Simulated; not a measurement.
## Single-point calculation, with input and output: K2OsCl4O2

System: K2OsCl4O2 (I4/mmm, 9 atoms in the cell).
Method: DFT, PBE+U, PAW, plane waves, scalar-relativistic, Ueff = 2.8 eV on Os d, spin-polarised.

The structure derives from an entry of the Crystallography Open Database. It belongs to a series of runs on one base structure; here: switch to direct minimisation after 20 iterations. Figures and captions count atoms from 1; the log counts them from 0 in places.

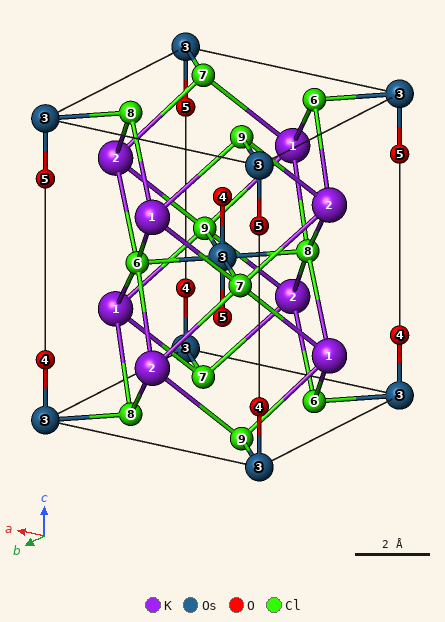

*The structure as given in the input (ball-and-stick view of the cell 2 times as large as that of the calculation, set on its symmetry axes, seen at an oblique angle; atoms are numbered from 1 in the order of the input).*

**Input file**
```yaml
crystal:
  lattice:
    - [-3.4955, 3.4955, 4.376]
    - [3.4955, -3.4955, 4.376]
    - [3.4955, 3.4955, -4.376]
  atoms:
    - { symbol: K, position: [0.75, 0.25, 0.5] }
    - { symbol: K, position: [0.25, 0.75, 0.5] }
    - { symbol: Os, position: [0.0, 0.0, 0.0], spin: 2.0 }
    - { symbol: O, position: [0.1999, 0.1999, 0.0] }
    - { symbol: O, position: [0.8001, 0.8001, 0.0] }
    - { symbol: Cl, position: [0.2406, 0.2406, 0.4812] }
    - { symbol: Cl, position: [0.2406, 0.7594, 0.0] }
    - { symbol: Cl, position: [0.7594, 0.7594, 0.5188] }
    - { symbol: Cl, position: [0.7594, 0.2406, 0.0] }
magnetization:
  spin_polarized: true
hamiltonian:
  xc: pbe
  pseudopotentials: { kind: paw }
  hubbard: { sites: [{ species: Os, l: d, u_eff: 2.8 }] }
basis:
  ecutwfc: 420
kpoints:
  mp_grid: { grid: [4, 4, 4] }
scf:
  occupations: { method: gaussian, width: 0.05 }
  lower_state_search: "off"
  max_iter: 100
  convergence: { dm_fallback: { after: 20 } }
output:
  forces: true
  stress: true
```

Command:
```bash
dft run input.yaml --threads 2 --pin off --max-ram 5120MiB --backend cpu --events-out ev --progress --plain --runs-dir out
```

**Log**
```
K: projections on atomic orbitals take those of the free atom [Ne] 3s2 3p6 4s1, of charge +0.00 (hamiltonian.pseudopotentials.projection_atoms); the dataset's partial waves leave at most 2.3e-7 of an orbital's norm unspanned inside its sphere
Os: projections on atomic orbitals take those of the free atom [Kr 4d10 4f14] 5s2 5p6 5d6 6s2, of charge +0.00 (hamiltonian.pseudopotentials.projection_atoms); the dataset's partial waves leave at most 7.8e-5 of an orbital's norm unspanned inside its sphere
O: projections on atomic orbitals take those of the free atom [He] 2s2 2p4, of charge +0.00 (hamiltonian.pseudopotentials.projection_atoms); the dataset's partial waves leave at most 1.9e-8 of an orbital's norm unspanned inside its sphere
Cl: projections on atomic orbitals take those of the free atom [Ne] 3s2 3p5, of charge +0.00 (hamiltonian.pseudopotentials.projection_atoms); the dataset's partial waves leave at most 2.1e-7 of an orbital's norm unspanned inside its sphere
Engine: dft, aarch64-unknown-linux-gnu
Pseudopotentials: kind: paw
Pseudopotential: K, paw, valence charge 9, recommended cutoff 420 eV (normal), K.paw
Pseudopotential: Os, paw, valence charge 16, recommended cutoff 420 eV (normal), Os.paw
Pseudopotential: O, paw, valence charge 6, recommended cutoff 420 eV (normal), O.paw
Pseudopotential: Cl, paw, valence charge 7, recommended cutoff 420 eV (normal), Cl.paw
Functional definition: PBE
  parameter kappa = 0.804
  parameter beta = 0.06672455060314922
  exchange = pbe_x(kappa = kappa, mu = beta*pi^2/3)
  correlation = pbe_c(beta = beta)
Crystal: 9 atoms, lattice volume = 213.873 Å³
Basis set: ecut = 420 eV, 4131 PW (Γ), exchange–correlation on 90×90×90 points (8 copies of the dense FFT grid, shifted against one another)
Bands: 47, of which v1, the nominal top of the filled ones, is band 37 counted from 1 (36 counted from 0)
Symmetry: 16 space group operations
Space group: I4/mmm (ITA 139), of the structure as read, at distance tolerance 6.0e-5 Å
Magnetic group: BNS 139.531 (UNI 1191), of the structure as read, at distance tolerance 6.0e-5 Å
k-points: 13 of 64
Non-local potential: K, projectors of the file, l = 0: 3, l = 1: 2, l = 2: 2
Non-local potential: Os, projectors of the file, l = 0: 3, l = 1: 2, l = 2: 2, l = 3: 1
Non-local potential: O, projectors of the file, l = 0: 2, l = 1: 2, l = 2: 1
Non-local potential: Cl, projectors of the file, l = 0: 2, l = 1: 2, l = 2: 2
PAW form: soft (Blöchl's): semilocal exchange-correlation on the pseudo side does not see the compensation charge
PAW one-centre angular grid: K, 110 points (default); XC on 64 Gauss nodes
PAW one-centre angular grid: Os, 590 points (default); XC on 64 Gauss nodes
PAW one-centre angular grid: O, 110 points (default); XC on 64 Gauss nodes
PAW one-centre angular grid: Cl, 110 points (default); XC on 64 Gauss nodes
Initial density: superposition of atomic densities (chi_scale 0.1, normalization cell, long waves kept (reshape's long-wave potential 0.01 eV rms))
Starting moments: Σ|m| = 2 μB on 1 of 9 sites
Initial wavefunctions: pseudopotential atomic-orbital guess
Functional: x = pbe(κ = 0.804, μ = 0.2195149727645171), c = pbe(β = 0.06672455060314922)
SCF iter   1: F=—  HF=-19918.719459 eV  |F-HF|=—  |Δ(HF+E_count)|=         —  Δρ=3.69e-2 (↑3.69e-2 ↓3.58e-2)  dr2=6.49e0  dr2_m=1.22e0  M=0.000 μB ∫|m|=1.071 μB  β_m=0.30  ethr=3.10e-3  ⟨swp⟩=10.1  Hψ=5779  notcnv=0  defer=10
preconditioner: auto → Resta (q_TF=auto, 2.286 Å⁻¹)  ε∞=3.6  [insulator: Δε(μ)=0.951 eV  Ē_g=12.422 eV  σ=0.050 eV  W_gap=1.00  n_scr=42 (ndim 8)  ℏωp=20.0 eV  f_vac=0.017  D(μ)=0.00/eV (n_scr^D=0)  ε∞_Penn≈3.6]
spin=Collinear: Resta preconditioning applied to the charge; magnetization (m = ρ↑ − ρ↓) channel mixes plain (no charge-response kernel on spin).
SCF iter   2: F=—  HF=-19917.773335 eV  |F-HF|=—  |Δ(HF+E_count)|=   9.46e-1  Δρ=2.63e-2 (↑2.63e-2 ↓2.47e-2)  dr2=3.26e0  dr2_m=6.69e-1  M=0.000 μB ∫|m|=0.905 μB  β_m=0.30  ethr=3.10e-3  ⟨swp⟩=2.6  Hψ=2306  notcnv=0  defer=131
SCF iter   3: F=—  HF=-19916.637385 eV  |F-HF|=—  |Δ(HF+E_count)|=    1.14e0  Δρ=1.56e-2 (↑1.35e-2 ↓1.56e-2)  dr2=3.74e-1  dr2_m=3.58e-1  M=0.000 μB ∫|m|=0.780 μB  β_m=0.30  ethr=3.10e-3  ⟨swp⟩=3.9  Hψ=2170  notcnv=0  defer=131
SCF iter   4: F=—  HF=-19916.715596 eV  |F-HF|=—  |Δ(HF+E_count)|=   7.82e-2  Δρ=1.13e-2 (↑1.08e-2 ↓1.13e-2)  dr2=1.78e-1  dr2_m=2.02e-1  M=0.000 μB ∫|m|=0.667 μB  β_m=0.30  ethr=5.06e-4  ⟨swp⟩=2.2  Hψ=1503  notcnv=0  defer=148
SCF iter   5: F=—  HF=-19916.749993 eV  |F-HF|=—  |Δ(HF+E_count)|=   3.44e-2  Δρ=8.01e-3 (↑8.01e-3 ↓7.61e-3)  dr2=8.25e-3  dr2_m=1.16e-1  M=0.000 μB ∫|m|=0.572 μB  β_m=0.30  ethr=2.40e-4  ⟨swp⟩=3.0  Hψ=1938  notcnv=0  defer=149
SCF iter   6: F=—  HF=-19916.804200 eV  |F-HF|=—  |Δ(HF+E_count)|=   5.42e-2  Δρ=6.21e-3 (↑6.21e-3 ↓5.78e-3)  dr2=4.41e-3  dr2_m=6.89e-2  M=0.000 μB ∫|m|=0.492 μB  β_m=0.30  ethr=1.11e-5  ⟨swp⟩=2.0  Hψ=1495  notcnv=0  defer=149
SCF iter   7: F=—  HF=-19916.837521 eV  |F-HF|=—  |Δ(HF+E_count)|=   3.33e-2  Δρ=4.81e-3 (↑4.44e-3 ↓4.81e-3)  dr2=9.35e-4  dr2_m=4.19e-2  M=0.000 μB ∫|m|=0.424 μB  β_m=0.30  ethr=5.96e-6  ⟨swp⟩=2.0  Hψ=2217  notcnv=0  defer=149
Mixer restart at iter 7: flushing history
spin-set hold released at iteration 7 (site moments contracting): the magnetisation degrees of freedom join the quasi-Newton model from the next iteration; the mixer history was flushed
SCF iter   8: F=—  HF=-19916.855973 eV  |F-HF|=—  |Δ(HF+E_count)|=   1.85e-2  Δρ=3.75e-3 (↑3.75e-3 ↓3.61e-3)  dr2=2.85e-4  dr2_m=2.65e-2  M=0.000 μB ∫|m|=0.366 μB  β_m=0.65  ethr=1.26e-6  ⟨swp⟩=2.0  Hψ=1717  notcnv=0  defer=149
SCF iter   9: F=—  HF=-19916.892362 eV  |F-HF|=—  |Δ(HF+E_count)|=   3.64e-2  Δρ=2.59e-3 (↑5.26e-4 ↓2.59e-3)  dr2=2.53e-2  dr2_m=2.44e-3  M=0.000 μB ∫|m|=0.144 μB  β_m=0.54  ethr=3.85e-7  ⟨swp⟩=2.9  Hψ=2704  notcnv=0  defer=149
SCF iter  10: F=—  HF=-19916.890294 eV  |F-HF|=—  |Δ(HF+E_count)|=   2.07e-3  Δρ=1.01e-3 (↑1.01e-3 ↓8.01e-4)  dr2=1.46e-4  dr2_m=1.61e-3  M=0.000 μB ∫|m|=0.106 μB  β_m=0.77  ethr=3.85e-7  ⟨swp⟩=3.0  Hψ=2867  notcnv=0  defer=151
SCF iter  11: F=—  HF=-19916.892703 eV  |F-HF|=—  |Δ(HF+E_count)|=   2.41e-3  Δρ=2.87e-4 (↑9.55e-5 ↓2.87e-4)  dr2=1.08e-4  dr2_m=5.98e-5  M=0.000 μB ∫|m|=0.017 μB  β_m=0.75  ethr=1.98e-7  ⟨swp⟩=3.0  Hψ=2258  notcnv=0  defer=151
SCF iter  12: F=—  HF=-19916.892757 eV  |F-HF|=—  |Δ(HF+E_count)|=   5.33e-5  Δρ=9.87e-5 (↑9.87e-5 ↓2.98e-5)  dr2=2.03e-5  dr2_m=4.84e-6  M=0.000 μB ∫|m|=0.004 μB  β_m=0.70  ethr=1.46e-7  ⟨swp⟩=2.0  Hψ=1962  notcnv=0  defer=151
SCF iter  13: F=—  HF=-19916.892695 eV  |F-HF|=—  |Δ(HF+E_count)|=   6.19e-5  Δρ=2.67e-5 (↑2.67e-5 ↓2.64e-5)  dr2=1.33e-7  dr2_m=1.36e-6  M=0.000 μB ∫|m|=0.002 μB  β_m=0.85  ethr=2.74e-8  ⟨swp⟩=2.0  Hψ=1870  notcnv=0  defer=151
iter 14 did not close the SCF: its close was put off for a magnetic moment that had not settled (scf_convergence_deferred on its scf_iter line)
SCF iter  14: F=-19916.892697 eV  HF=-19916.892697 eV  |F-HF|=2.34e-8  |Δ(HF+E_count)|=   2.69e-6  Δρ=3.47e-6 (↑3.36e-6 ↓3.47e-6)  dr2=1.21e-8  dr2_m=2.07e-8  M=0.000 μB ∫|m|=0.000 μB  β_m=0.92  ethr=1.35e-10  ⟨swp⟩=16.6  Hψ=7179  notcnv=0
iter 15 did not close the SCF: its close was put off for a magnetic moment that had not settled (scf_convergence_deferred on its scf_iter line)
SCF iter  15: F=-19916.892697 eV  HF=-19916.892697 eV  |F-HF|=1.52e-9  |Δ(HF+E_count)|=   4.56e-8  Δρ=6.32e-7 (↑6.32e-7 ↓6.04e-7)  dr2=2.51e-9  dr2_m=1.93e-10  M=0.000 μB ∫|m|=0.000 μB  β_m=0.91  ethr=1.64e-11  ⟨swp⟩=2.0  Hψ=3554  notcnv=0
SCF iter  16: F=-19916.892697 eV  HF=-19916.892697 eV  |F-HF|=1.09e-11  |Δ(HF+E_count)|=  3.64e-12  Δρ=1.00e-7 (↑8.87e-8 ↓1.00e-7)  dr2=9.84e-11  dr2_m=7.95e-12  M=0.000 μB ∫|m|=0.000 μB  ethr=3.39e-12  ⟨swp⟩=1.0  Hψ=3166  notcnv=0
WARN: the starting moments were not kept: the SCF closed with an absolute magnetisation of 3.4e-6 μB, where they sum to 2 μB in size (1 site). That is at most 0.1 of that sum. Measured as dr2_m measures the in/out step, that magnetisation stands 9.6e-13 eV from none, at or under the dr2_threshold of 1.0e-7 eV: it is no larger than a step whose dr2_m would equal this threshold. The system may hold no moment; this SCF shows only that its start led to no more than that. To try another start: raise the starting moments (crystal.atoms[].spin, magnetization.per_species, magnetization.initial_magnetization, or on a non-collinear deck that types none of these the spinor_matrix: blocks that start its atoms; where the total moment is fixed, keep their sum and leave initial_magnetization as it is; typed ones take the place of any that the run laid by itself, positive ones on a crystal's lanthanoids without a Hubbard term where scf.initial_density.shell_occupations: [] is typed) or, if the notice of its spin-set hold's release reads "site moments contracting" or "site moments show no strong build", lengthen the hold (scf.mixing.spin_hold: { on: { confirm: 4 } }). Each may lead to a state that holds a moment. A second SCF, from the converged charge density, with the starting moments and any scf.initial_density.shell_occupations laid on it anew, would have followed, and was not run: the deck does not ask for one (magnetization.retry_lost_moments is false, the default). To let it run, set magnetization.retry_lost_moments: true and run the deck again, where that key's refused combinations let it; where memory then withholds it, that run's warning says so.
SCF 1 converged in 16 iterations: F = -19916.892697 eV  dr2 = 9.84e-11
  greatest PAW one-centre occupation: 1.000 electrons in one spin orbital (limit 2), on the Os atom at site 2 (counted from 0), in its partial waves of l = 0
```

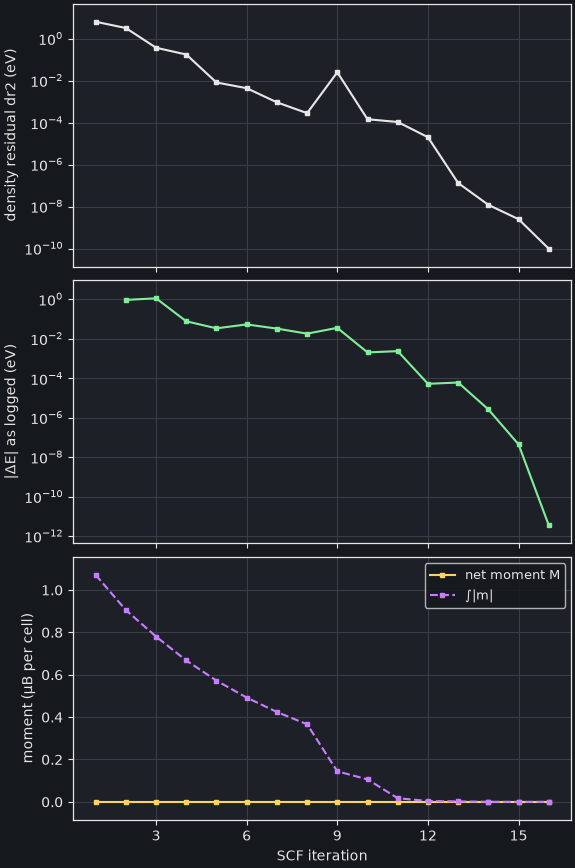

*Convergence of the self-consistent field: density residual dr2, size of the energy change and magnetic moment against the SCF iteration.*

The residual comes down, with one marked jump up, by a factor of about 90, at step 9. The net moment stays at 0.0 μB per cell, and ∫|m| falls to zero.

```
SCF converged after 16 iterations
Magnetization: 0.0000 μB (37.0000 up, 37.0000 down)
Absolute magnetization: 0.0000 μB (∫|ρ↑−ρ↓|, with the PAW one-centre terms)
Spin contamination: 0.0000 ħ² per cell (⟨S²⟩ above its minimum at these occupations)
Per-site moments (μB) at R_I (Å): [(-4.708945515965011e-9, 1.3622022389759634), (-4.708945535439164e-9, 1.3622022389759634), (3.2967098358377424e-7, 0.72167898), (-2.3271733033225718e-7, 0.7216789800000001), (-2.3271733032290075e-7, 0.72167898), (6.971882261721464e-8, 0.9812369092765816), (6.971882265710907e-8, 0.9812369092765818), (6.971882263918749e-8, 0.9812369092765815), (6.971882267360928e-8, 0.9812369092765818)]
Free energy (F): -19916.892697 eV
Harris-Foulkes:  -19916.892697 eV  (|F-HF|=1.09e-11)
Internal energy: -19916.892697 eV  (E = F + TS)
E sigma→0 (E₀):  -19916.892697 eV
Fermi energy:    4.104136 eV
--- Per-component energies (eV) ---
  E_band       = -750.893103
  E_kinetic    = 2056.177279
  E_local      = -5905.988410  (includes V_loc(G=0)·N_el)
  E_nonlocal   = 234.677510
  E_hartree    = 2238.170610
  E_xc         = -1109.970658
  E_vxc        = -1285.737332  (∫ρ·V_xc dr)
  E_hubbard    = 2.823426  (on-site DFT+U / exact-exchange correction)
  E_vhub       = -2.802327  (the Hubbard potential's part of the band-sum identity)
  E_paw        = -13526.968613  (= ΣΔE_a)
  E_vpaw       = -323.565979  (= ΣTr[D̂ρ^β])
  E_aug_tail   = 0.005111  (compensation charges beyond the density's cutoff)
  E_ewald      = -3905.818952
  E_smearing   = -0.000000  (= −TS)
  E_closure    = -0.000000  (closes the sum)
  Σ components = -19916.892697   (vs F -19916.892697, Δ=0.00e0)
--- Forces (eV/Å), atoms counted from 1 ---
  atom   1  K     -0.00000000     0.00000000     0.00000000
  atom   2  K      0.00000000     0.00000000     0.00000000
  atom   3  Os     0.00000000     0.00000000    -0.00000000
  atom   4  O      0.00000000    -0.00000000    -0.02630287
  atom   5  O      0.00000000    -0.00000000     0.02630287
  atom   6  Cl     0.28206893     0.28206893     0.00000000
  atom   7  Cl    -0.28206893     0.28206893     0.00000000
  atom   8  Cl    -0.28206893    -0.28206893     0.00000000
  atom   9  Cl     0.28206893    -0.28206893    -0.00000000
  max |Σ_I F_I| component: 5.55e-17 eV/Å
--- Stress (GPa, compression-positive) ---
        2.415955       0.000000       0.000000
        0.000000       2.415955       0.000000
        0.000000       0.000000       0.682957
  P = ⅓ Tr σ = 1.8383 GPa (18.383 kbar)
--- Band table (eV; the first three rows and the last of 26) ---
  k-point 0 ↑: bands = ["-83.6851", "-43.7632", "-42.7904", "-42.7904", "-25.0697", "-25.0639", "-15.0294", "-13.3109", "-11.1444", "-10.6116", "-10.6076", "-10.6076", "-8.6338", "-8.5828", "-8.5828", "-8.5664", "-8.5664", "-8.5391", "-1.9758", "-1.8924", "-1.8924", "-1.5471", "-1.1922", "-0.9437", "-0.1918", "-0.1918", "0.9597", "1.6337", "1.6337", "1.8446", "1.9705", "1.9705", "2.0963", "2.1608", "2.1608", "2.4145", "2.4997", "5.2161", "5.2161", "6.4956", "7.9790", "8.5510", "9.5146", "10.0841", "10.1429", "10.6383", "11.0452"]
  k-point 1 ↑: bands = ["-83.6851", "-43.7632", "-42.7904", "-42.7904", "-25.0692", "-25.0643", "-15.0281", "-13.3131", "-11.0936", "-10.7062", "-10.6393", "-10.6058", "-8.5850", "-8.5785", "-8.5641", "-8.5640", "-8.5364", "-8.5275", "-2.0194", "-1.9220", "-1.8393", "-1.3098", "-1.1426", "-1.1244", "-0.1007", "0.0480", "1.0307", "1.4430", "1.5007", "1.5153", "1.8143", "1.9035", "1.9463", "1.9630", "2.1515", "2.1837", "2.8044", "5.1995", "5.3162", "6.1247", "8.3899", "9.1767", "10.0072", "10.6089", "10.6505", "10.8026", "11.4148"]
  k-point 2 ↑: bands = ["-83.6851", "-43.7632", "-42.7904", "-42.7904", "-25.0687", "-25.0647", "-15.0268", "-13.3152", "-11.0318", "-10.7651", "-10.6696", "-10.6488", "-8.5742", "-8.5646", "-8.5453", "-8.5346", "-8.5337", "-8.4901", "-2.0775", "-1.9521", "-1.7823", "-1.3348", "-1.0479", "-0.9297", "-0.0050", "0.2188", "1.1062", "1.1816", "1.2846", "1.3840", "1.6569", "1.6776", "1.8393", "1.9906", "2.0067", "2.0183", "3.0234", "5.1847", "5.4185", "5.7114", "8.6043", "10.0762", "10.7527", "10.9194", "11.2796", "11.6798", "11.8262"]
  k-point 12 ↓: bands = ["-83.6851", "-43.7632", "-42.7904", "-42.7904", "-25.0682", "-25.0654", "-15.0219", "-13.3153", "-11.2038", "-10.7016", "-10.7016", "-10.5823", "-8.5490", "-8.5490", "-8.5268", "-8.4872", "-8.4782", "-8.4782", "-2.3162", "-1.7831", "-1.7831", "-1.3543", "-1.1128", "-0.9515", "-0.0225", "-0.0225", "0.7339", "1.3757", "1.4237", "1.4237", "1.6307", "1.9452", "1.9452", "1.9887", "1.9887", "2.2323", "2.4403", "5.4251", "5.4251", "6.4851", "7.3630", "10.7222", "11.3323", "11.5166", "11.5166", "11.8955", "11.9361"]
Occupation matrices written to [file]
```

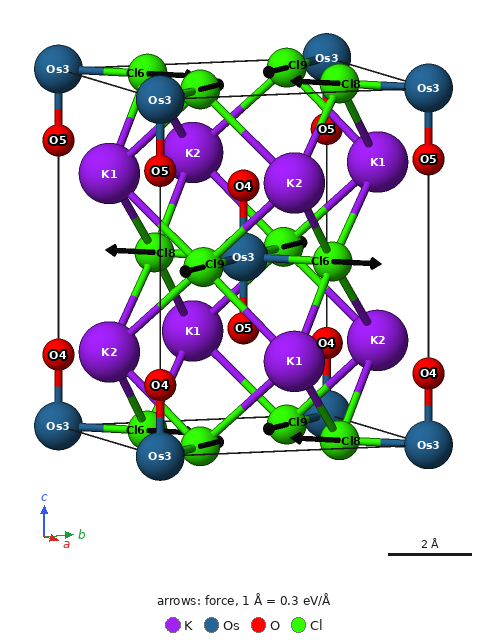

*Forces on the atoms as black arrows (ball-and-stick view of the cell 2 times as large as that of the calculation, set on its symmetry axes, seen slightly off an axis; atoms are numbered from 1 in the order of the input); the smallest are left out.*

The largest act on all 4 Cl atoms (0.40 eV/Å). The geometry is not a stationary point of this energy.

**Key numbers**

| quantity | value |
| --- | --- |
| outcome | converged |
| space group (tolerance 0.01 Å) | I4/mmm (139) |
| electrons treated | 74 |
| free energy | −19916.8927 eV |
| Fermi energy | 4.104 eV |
| gap on the k-point mesh | 2.16 eV |
| net moment of the cell | 0.00 μB |
| integrated absolute moment | 0.00 μB |
| pressure | 1.84 GPa |
| largest force (length of the vector) | 0.399 eV/Å |
| hardware | 2 threads of Arm Neoverse V1, 24 GiB of memory available, shared host |
| wall time | 20 s (CPU time 38 s) |
| peak memory | 0.69 GiB |

Warnings of the run: some starting moments were not kept. Spin–orbit coupling is left out, which matters for Os.
